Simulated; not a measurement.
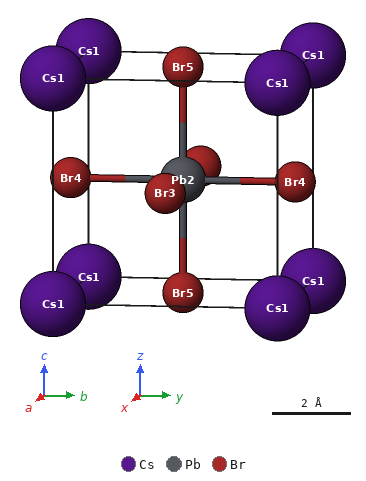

Crystalline CsPbBr$_{3}$ (Pm-3m): the cell is strained along y alone, with the atoms kept at their fractional coordinates. x, y and z are the Cartesian axes of the input. The picture shows the reference cell. The picture is a ball-and-stick view of the cell of the calculation, seen along the a axis, with a slight tilt.

Theory: DFT PBE, scalar-relativistic, plane waves, PAW. (plane-wave cutoff 420 eV; k-point mesh 6 × 6 × 6; occupations gaussian; smearing width 0.05 eV; no spin polarisation). Energies (free energies at the smearing named) are counted from the cell as listed in its source, which wasn't relaxed.

Input
```yaml
crystal:
  lattice:
    - [5.87, 0.0, 0.0]
    - [0.0, 5.87, 0.0]
    - [0.0, 0.0, 5.87]
  atoms:
    - { symbol: Cs, position: [0.0, 0.0, 0.0] }
    - { symbol: Pb, position: [0.5, 0.5, 0.5] }
    - { symbol: Br, position: [0.0, 0.5, 0.5] }
    - { symbol: Br, position: [0.5, 0.0, 0.5] }
    - { symbol: Br, position: [0.5, 0.5, 0.0] }
basis:
  ecutwfc: 420
kpoints:
  mp_grid: { grid: [6, 6, 6] }
hamiltonian:
  xc: pbe
scf:
  occupations: { method: gaussian, width: 0.05 }
output:
  forces: true
  stress: true
  eigenvalues: true
  write_density: true
  write_potential: true
  elf: true
  volumetric_format: npy
```

Run as
```bash
dft run input.yaml --threads 1 --pin off --max-ram 2560MiB --backend cpu --events-out ev --progress --plain --runs-dir out
```

Give the energy at each point (the strain: −0.0600, −0.0450, −0.0300, −0.0150, 0.0000, 0.0150, 0.0300, 0.0450, 0.0525, 0.0600).

```
 strain  E − E(ref) (meV/atom)
−0.0600                   55.1
−0.0450                   34.0
−0.0300                   18.4
−0.0150                    7.2
 0.0000                    0.0
 0.0150                   −4.0
 0.0300                   −5.2
 0.0450                   −4.1
 0.0525                   −2.9
 0.0600                   −1.2
```

Of the computed points the lowest is at the strain 0.03, −5.2 meV/atom. The unrelaxed reference is under a pressure of 1.5 GPa, which tilts the curve. The distortion takes the space group from Pm-3m to P4/mmm. At the strain −0.06 the cell of the drawing goes b 5.870 → 5.518 Å.

Time and hardware: 9 of the runs behind this (PBE single point; inputs of 5 atoms) took 8.6 to 33 s of wall time each (median 24 s), on one thread of Arm Neoverse N1 or Arm Neoverse V1. The hosts were shared, and the program was a development build.
